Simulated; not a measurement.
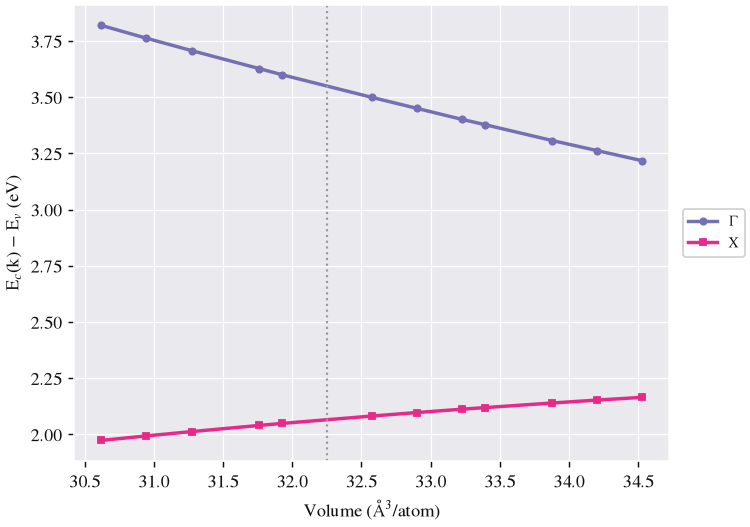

Lowest conduction level at Γ, counted from the valence-band top at Γ, and the lowest one over the whole k mesh, at X. One run is left out (dotted line).

System: rocksalt BaS, space group Fm-3m (No. 225), 2 atoms in the primitive cell. The cell is scaled uniformly. Level of theory: PBEsol, all-electron LAPW, no spin polarisation, no spin-orbit coupling, 8×8×8 k mesh, Fermi-Dirac smearing of 0.02 eV.

| volume | Γ (eV) | X (eV) | pressure (GPa) |
| --- | --- | --- | --- |
| 30.62 Å³/atom | 3.82 | 1.97 | 1.8 |
| 30.95 Å³/atom | 3.76 | 1.99 | 1.2 |
| 31.27 Å³/atom | 3.71 | 2.01 | 0.7 |
| 31.76 Å³/atom | 3.63 | 2.04 | 0.0 |
| 31.92 Å³/atom | 3.60 | 2.05 | −0.3 |
| 32.58 Å³/atom | 3.50 | 2.08 | −1.2 |
| 32.90 Å³/atom | 3.45 | 2.10 | −1.6 |
| 33.23 Å³/atom | 3.40 | 2.11 | −1.9 |
| 33.39 Å³/atom | 3.38 | 2.12 | −2.1 |
| 33.88 Å³/atom | 3.31 | 2.14 | −2.6 |
| 34.21 Å³/atom | 3.26 | 2.15 | −2.9 |
| 34.53 Å³/atom | 3.22 | 2.16 | −3.2 |

**What does the missing run, at 32.25 Å³/atom, give?**

Fits through the other points against the logarithm of the volume give 3.55 eV at Γ and 2.06 eV at X (straight lines). The run itself gives 3.55 and 2.07 eV, within 0.01 eV of the estimates.

**What are the deformation potentials dE/d ln V?**

Straight lines against ln V have slopes of −5.0 eV at Γ and +1.6 eV at X.

Spin-orbit coupling is left out, which matters for Ba. LDA, GGA and most meta-GGA functionals understate gaps.

Timing: 13 timed runs behind this (inputs of 2 atoms) took 7.3 to 17 s of wall time each (median 9.9 s), on one thread of Arm Neoverse V1. Launch command: `dft run input.yaml --threads 1 --pin off --max-ram 3072MiB --backend cpu --events-out ev --progress --plain --runs-dir out`. The hosts were shared with other jobs. The program was a development build.
